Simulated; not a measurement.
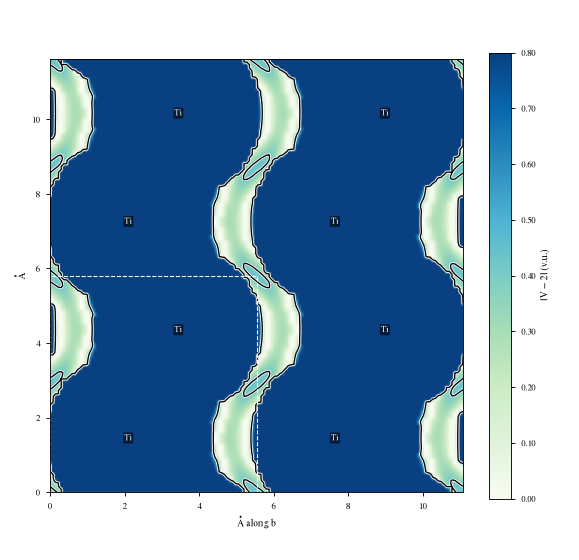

Bond-valence mismatch |V − 2| for Mg2+ in HfTiO4 (P2/c, No. 13) on the section x = 0.000 (parallel to b and c; the dashed line is one cell); the black line is the 0.4 v.u. contour, and values above the scale's top are cut off.

At each point the valence sum V of a Mg2+ ion is computed from the anions within 5 Å (s = exp((R0 − d)/b), R0 fitted to published crystal structures with b = 0.37 Å; R0: Mg2+–O 1.677 Å). Points too close to the other cations are excluded (2.3 Å from Hf, 2.2 Å from Ti). Mg2+ is a guest here, not part of the formula. This is an empirical screen for pathways, not an energy calculation.

Source of the atomic positions: coordinates from a relaxation with DFT PBE+U, scalar-relativistic, plane waves, PAW.

```cif
data_structure
_symmetry_space_group_name_H-M 'P2/c'
_symmetry_Int_Tables_number 13
_cell_length_a 5.5330
_cell_length_b 5.5421
_cell_length_c 5.8105
_cell_angle_alpha 90.000
_cell_angle_beta 118.208
_cell_angle_gamma 90.000
_cell_volume 157.01
loop_
_atom_site_label
_atom_site_type_symbol
_atom_site_symmetry_multiplicity
_atom_site_Wyckoff_symbol
_atom_site_fract_x
_atom_site_fract_y
_atom_site_fract_z
_atom_site_occupancy
Hf1 Hf 2 f 0.50000 0.12958 0.75000 1
Ti1 Ti 2 e 0.00000 0.62100 0.75000 1
O1 O 4 g 0.28778 0.86708 0.83765 1
O2 O 4 g 0.80486 0.38363 0.84714 1
```

In the whole crystal, how are the regions below 0.4 v.u. connected?

Answer. The regions form a three-dimensional network.

At which mismatch do paths open?

Answer. Already below about 0.06 v.u. the regions form one-dimensional channels along [100]. From a mismatch of about 0.20 v.u. the regions form a two-dimensional network in layers parallel to (010). From a mismatch of about 0.25 v.u. the regions form a three-dimensional network. These are grid estimates, good to about 0.1 v.u.

Cost: a run of the PBE+U cell relaxation behind this (12 atoms in its input) took 4.3 min of wall time on 2 threads of Intel Xeon Platinum 8375C (Ice Lake), with a peak memory of 1.3 GiB. Launch command: `dft run input.yaml --threads 2 --pin off --max-ram 5120MiB --backend cpu --events-out ev --progress --plain --runs-dir out`. The host was shared, so the time is rough. The program was a development build.
